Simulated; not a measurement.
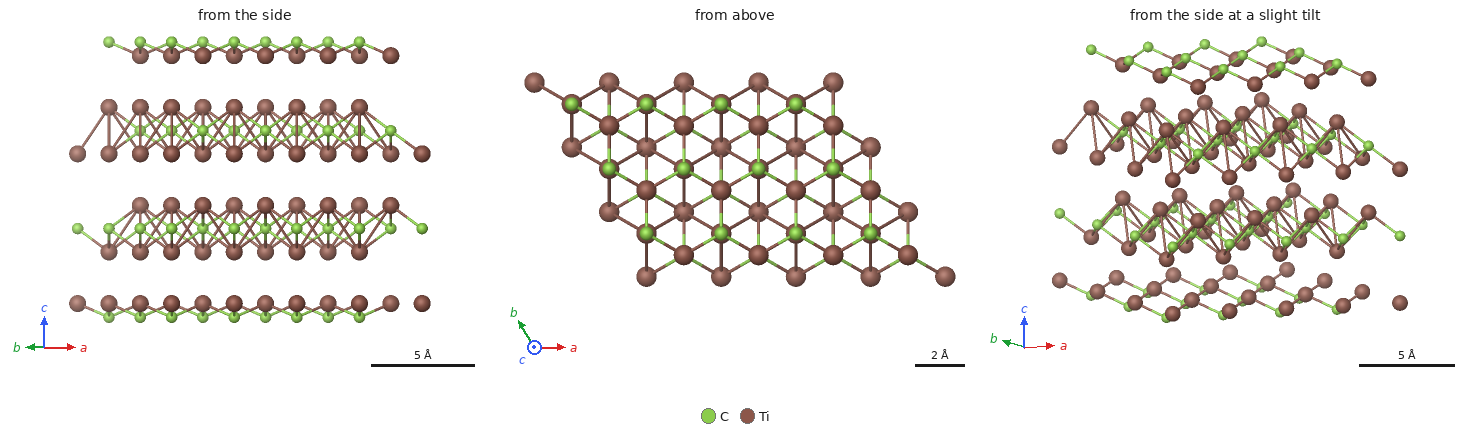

A ball-and-stick picture of a periodic slab, seen from the side, from above and from the side at a slight tilt. The surface normal points up in side views; the vacuum is left out. 4×3 cells are drawn in the plane, with atoms at the edges repeated.

The cell holds 6 Ti, 4 C. The slab was cut from bulk Ti2C (R-3m).

What do the upper and lower surfaces expose?

Answer. The top face ends in C, the bottom face in C. The two faces are alike.

What is its extent along the surface normal?

Answer. About 13 Å from the lowest to the highest atom.

What layers make up the slab, from top to bottom?

Answer. Ten planes: C / Ti / Ti / C / Ti / Ti / C / Ti / Ti / C.

What is the orientation of the surface?

Answer. (0 0 1).

It goes back to a structure based on an entry of the Materials Project, from which, or from its relaxed cell, a slab was cut. The atoms were relaxed in a fixed cell with the program, DFT PBEsol, scalar-relativistic, plane waves, PAW.

The PBEsol relaxation behind this (10 atoms in its input) needed 6.2 min on one thread of Intel Xeon at 2.5 GHz (Skylake/Cascade Lake), with a peak memory of 0.56 GiB. The host was shared, so the time is rough. The program was a development build.
